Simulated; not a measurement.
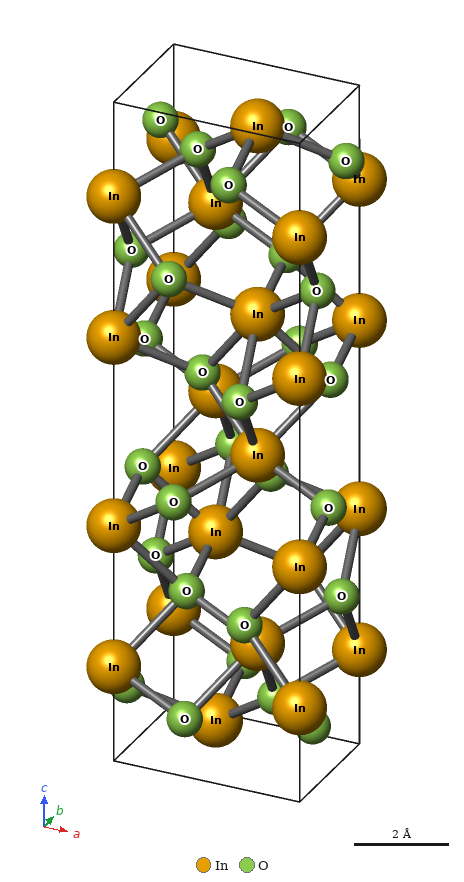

View slightly off an axis, drawn as a ball-and-stick model. The parallelepiped is the conventional unit cell. Cell: a = 5.51 Å, b = 5.51 Å, c = 14.56 Å, α = 90.00°, β = 90.00°, γ = 120.00°.

Origin of the cell: a structure as deposited in the Crystallography Open Database. Earlier steps of the study may have refined or changed the cell and positions. It went into a calculation with the program.

**State composition, symmetry and coordination.**

Its composition is In2O3. Its lattice is rhombohedral (trigonal R), its space group R-3c (No. 167). The structure is of the kind named corundum. Counting shared atoms by their share gives 12 In, 18 O, or 30 atoms. Each In atom has six O in a distorted octahedral arrangement at about 2.1 to 2.3 Å around it. The O atoms are each bonded to four In at about 2.1 to 2.3 Å. Some metal-metal contacts may not be counted. The bonds build a three-dimensional framework.

Results below were computed with an electronic-structure code, DFT r2SCAN, scalar-relativistic, plane waves, PAW; the settings were 500 eV cutoff, k-points about 0.23 Å⁻¹ apart, Gaussian smearing of 0.02 eV, no spin polarisation.

**Classify it as metallic or gapped, with the value.**

A semiconductor at this level, with a gap of 1.80 eV, indirect.

**What are the atomic charges by Bader's partition?**

In +1.95 e; O -1.30 e.

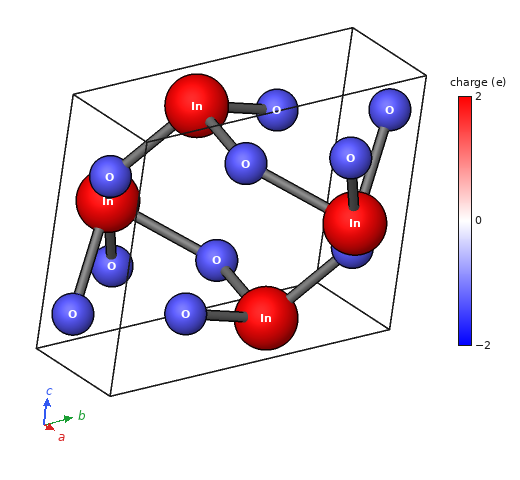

The atoms coloured by those charges. The run's cell of 10 atoms is drawn in a reduced setting, so axes and origin can differ from the first picture.

**Does this geometry sit at a stationary point of the energy?**

Yes. All forces vanish to within 0.01 eV/Å. The pressure is 0.0 GPa, close to zero.

Time and hardware: a run of the r2SCAN single point behind this (10 atoms in its input) took 1.7 min (wall time) on 2 threads of Arm Neoverse V2, with a peak memory of 1.1 GiB. Command: `dft run input.yaml --threads 2 --pin off --max-ram 5120MiB --backend cpu --events-out ev --progress --plain --runs-dir out`. The host was shared, and the program was a development build.
